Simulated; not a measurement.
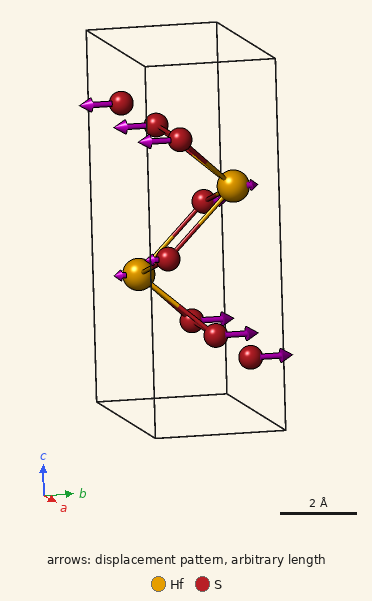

Phonons of a crystal of HfS$_{3}$, space group P2₁/m (No. 11), at the zone centre. The optical levels lie at 63, 73, 84, 89, 106, 112, 114, 200, 200, 217, 220, 224, 245, 246, 250, 251, 307, 308, 328, 509, 510 cm⁻¹. One mode is drawn. The purple arrows give the relative displacements of the atoms. The picture is a ball-and-stick view of the cell of the calculation, seen slightly off an axis.

Theory: DFT PBE, scalar-relativistic, plane waves, PAW. (plane-wave cutoff 420 eV; k-point mesh 6 × 8 × 4; occupations fixed; no spin polarisation)

Frequencies are those without the non-analytic (LO–TO) term.

Which of these frequencies is the drawn mode's?

Answer. The level at 200 cm⁻¹. This is the B_g mode, optical level 9 of 21, counted from below, Raman-active by symmetry. All motion is along b; atoms of one kind move against one another, with no net shift of any sublattice; the kinetic energy is shared as S 74 %, Hf 26 %.

Time and hardware: the PBE phonon run behind this took 41 min on one thread of AMD EPYC 9R45 (Zen 5), with a peak memory of 2.1 GiB. Command: `dft run input.yaml --threads 1 --pin off --max-ram 2560MiB --backend cpu --events-out ev --progress --plain --runs-dir out`. The host was shared, and the program was a development build.
